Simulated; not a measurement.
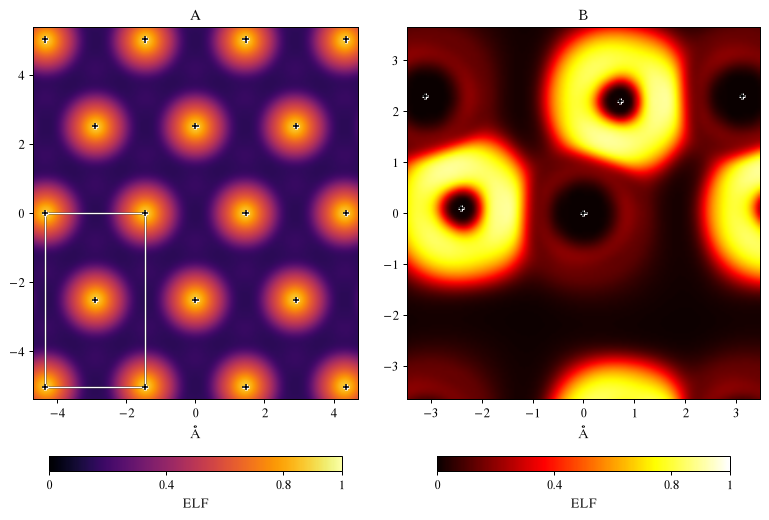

The electron localisation function of 2 systems, each on a plane through atoms (crosses mark nuclei in the plane).

The calculation used an electronic-structure code, DFT r2SCAN, scalar-relativistic, plane waves, PAW.

System 1: ZnS, the (101) plane of the conventional cell. Space group P2₁; not relaxed (largest force 0.3 eV/Å).

System 2: Ag, the (001) plane of the calculation cell. Space group R-3m; a cell that goes back to a database of computed crystals (as listed there, or changed since), not necessarily the ambient phase.

**Which map belongs to which system?**

Panel A is system 2, Ag: the plane holds Ag. Ag–Ag (2.90 Å): the ELF is about 0.15 at the midpoint; no shared electron pair shows on this line. Panel B is system 1, ZnS: the plane holds Zn and S. Zn–S (2.32 Å): the ELF peaks at about 0.90 in the valence shell of S, 0.8 Å from its nucleus, and is about 0.60 at the midpoint.

Cost: of two timed runs behind this (r2SCAN single point; inputs of 4 to 6 atoms), the shorter needed 6 s of wall time and the longer 35 s, on 2 threads of Intel Xeon 6975P-C (Granite Rapids). The hosts were shared, so the times are rough. The program was a development build.
